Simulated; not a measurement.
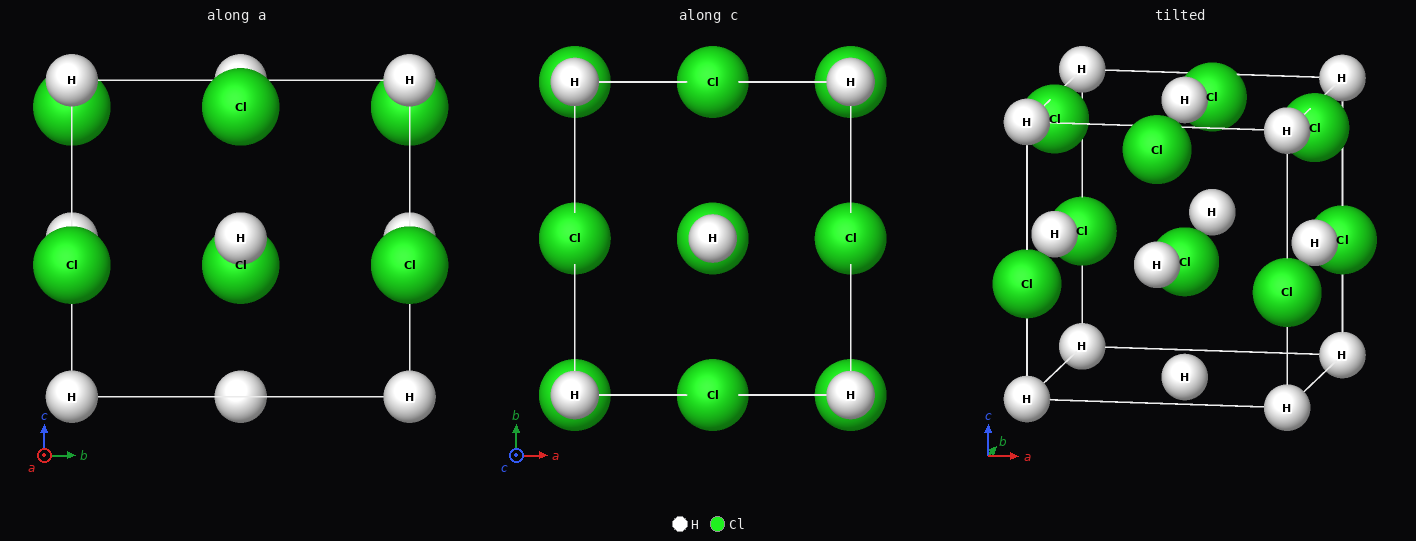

Crystal structure, spheres-only style, seen along the a axis, along the c axis and slightly off an axis. The parallelepiped is the conventional unit cell.

The box has a = 5.030 Å, b = 5.710 Å, c = 5.350 Å, α = 90.00°, β = 90.00°, γ = 90.00°.

What is the chemical formula?

HCl. The cell holds 4 H, 4 Cl, counting shared atoms by their share.

What are the crystal system and the lattice centring?

Face-centred orthorhombic.

State the space group and its number.

Fmm2 (No. 42), with H on 4a and Cl on 4a.

It goes back to a structure as deposited in the Crystallography Open Database. The cell was then strained or its atoms displaced on purpose. The program was used for an electronic-structure calculation on it.

At this level of theory the run's own cell isn't at rest (stretched, at -11 GPa and force components up to 1.7 eV/Å), so its distances can differ from those at equilibrium, the more so the softer the solid.

Time and hardware: the PBEsol single point behind this (2 atoms in its input) took 26 s of wall time on one thread of Arm Neoverse V1, with a peak memory of 0.53 GiB. The host was shared, and the program was a development build.
